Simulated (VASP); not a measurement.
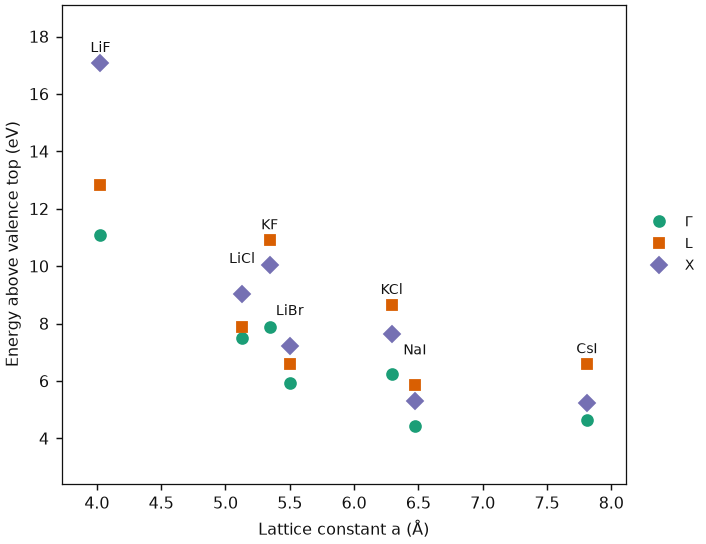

Lowest conduction level at each named k point, counted from the valence-band top at Γ, for seven rocksalt crystals against the lattice constant, each in its database cell. All by VASP with HSE03, without spin-orbit coupling, no moments; potentials: VASP PAW PBE potentials, release 64 (F, Li_sv) (LiF); VASP PAW PBE potentials, release 64 (Cl, Li_sv) (LiCl); VASP PAW PBE potentials, release 64 (K_sv, F) (KF); VASP PAW PBE potentials, release 64 (Br, Li_sv) (LiBr); VASP PAW PBE potentials, release 64 (K_sv, Cl) (KCl); VASP PAW PBE potentials, release 64 (I, Na_pv) (NaI); VASP PAW PBE potentials, release 64 (Cs_sv, I) (CsI).

> Does the value at Γ follow the lattice constant?

Loosely: it tends to fall by about 1.7 eV per Å (correlation −0.88). More than one element changes from compound to compound, so size isn't the only cause. The lowest value is 4.45 eV (NaI) and the highest 11.10 eV (LiF).

> With the valence top at Γ, which of these have their lowest conduction level there too?

LiF, LiCl, KF, LiBr, KCl, NaI and CsI (direct among these points).

| compound | a (Å) | k mesh | Γ (eV) | L (eV) | X (eV) |
| --- | --- | --- | --- | --- | --- |
| LiF | 4.028 | 8×8×8 | 11.10 | 12.81 | 17.08 |
| LiCl | 5.130 | 6×6×6 | 7.49 | 7.88 | 9.04 |
| KF | 5.344 | 6×6×6 | 7.89 | 10.91 | 10.03 |
| LiBr | 5.501 | 6×6×6 | 5.93 | 6.58 | 7.23 |
| KCl | 6.293 | 6×6×6 | 6.25 | 8.65 | 7.64 |
| NaI | 6.473 | 6×6×6 | 4.45 | 5.86 | 5.31 |
| CsI | 7.810 | 4×4×4 | 4.64 | 6.59 | 5.21 |

The PAW data sets were made with another functional. Spin-orbit coupling is left out, which matters for Cs, I and Br. The usual form of CsI is CsCl-type. The cells aren't all at rest for this functional, so they lie at different pressures.

Cost: 7 timed runs behind this (inputs of 2 atoms) took 2.2 to 14 min of wall time each (median 7.9 min), on 1 to 4 MPI ranks of various AMD EPYC and Intel Xeon processors. Launch command of the longest: `mpirun -np 4 vasp_std > vasp.out`. The hosts were shared with other jobs.
